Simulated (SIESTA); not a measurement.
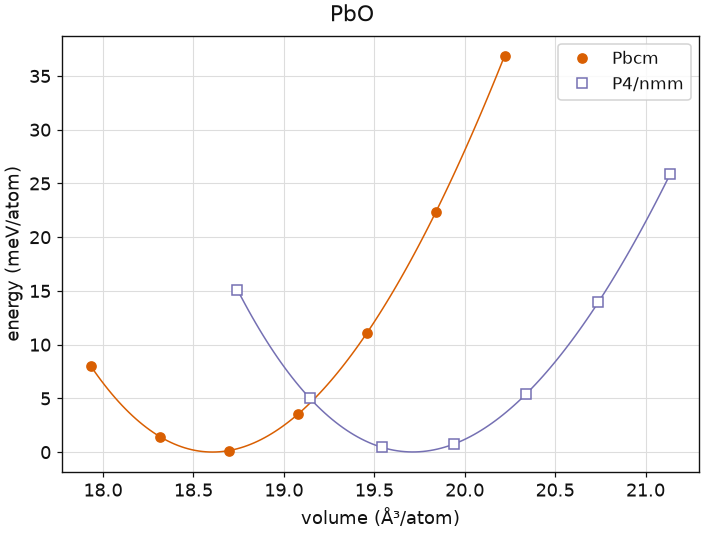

How it was computed, with SIESTA 5.4.2: DFT in numerical atomic orbitals with pseudopotentials, no spin polarisation; energies at scaled volumes of the given cell, shape and fractions fixed, counted from the fit's minimum, third-order Birch-Murnaghan fit. Level: LDA.

occupations Fermi–Dirac; smearing width 0.05 eV; potentials PseudoDojo 0.4 standard, converted to PSML, two zetas on semicore shells.

Figure. Energy against volume, with one curve for each structure, for PbO. Each energy curve has its own zero, so the curves don't rank the structures.

Settings that differ: Pbcm: k mesh 4×4×4; P4/nmm: k mesh 7×7×6.

The fitted equilibrium volumes, smallest first, are Pbcm 18.605, P4/nmm 19.713 Å³/atom. The fitted bulk moduli, smallest first, are P4/nmm 92.1, Pbcm 98.4 GPa.

Limits of the calculation: mulliken charges of long orbitals; spin-orbit coupling left out, heavy elements; the atomic fractions, and in a volume scan the shape, are frozen while scaling, which makes layered, chain and framework solids too stiff.

Cost: of two timed runs behind this (LDA equation of state; inputs of 4 to 8 atoms), the shorter took 12 min of wall time and the longer 22 min, on one thread of Arm Neoverse V1 or Arm Neoverse V2. The hosts were shared with other jobs, which can slow a run.
